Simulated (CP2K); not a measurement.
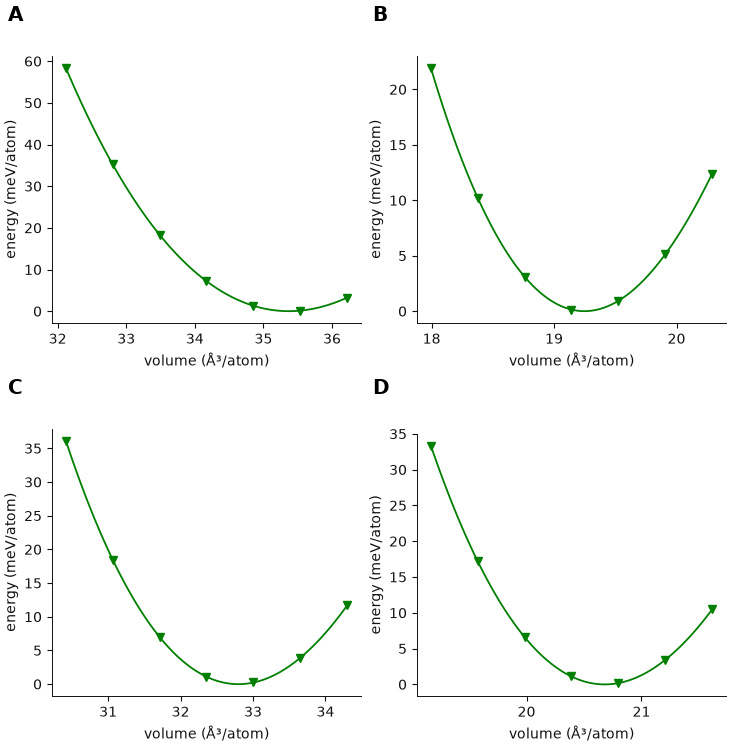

Each panel shows the energy against volume for one of these solids: HfTe₂, P-3m1 (No. 164); LaSb, Fm-3m (No. 225); ScAl, Pm-3m (No. 221); ScAs, Fm-3m (No. 225).

Computed with CP2K 2026.2: DFT in Gaussian orbitals with a plane-wave density, no spin polarisation; energies at scaled volumes of the given cell, shape and fractions fixed, counted from the fit's minimum, third-order Birch-Murnaghan fit. Level: PBE.

Question: Which panel belongs to which solid?

Answer: A is LaSb (energy from 0.13 meV/atom to 58.43 meV/atom, V0 35.37 Å³/atom, B0 53.4 GPa); B is ScAl (energy from 0.14 meV/atom to 21.95 meV/atom, V0 19.25 Å³/atom, B0 76.8 GPa); C is HfTe₂ (energy from 0.24 meV/atom to 36.10 meV/atom, V0 32.8 Å³/atom, B0 58.8 GPa); D is ScAs (energy from 0.18 meV/atom to 33.33 meV/atom, V0 20.68 Å³/atom, B0 85.4 GPa).

For HfTe₂, limits of the calculation: shape and atomic fractions are frozen while scaling, which makes layered, chain and framework solids too stiff.

Time and hardware: 4 timed runs behind this (PBE equation of state; inputs of 2 to 3 atoms) took 97 s to 8 min of wall time each, on one thread of AMD EPYC 9R45 (Zen 5) or Arm Neoverse V1. The hosts were shared, so the times are rough.
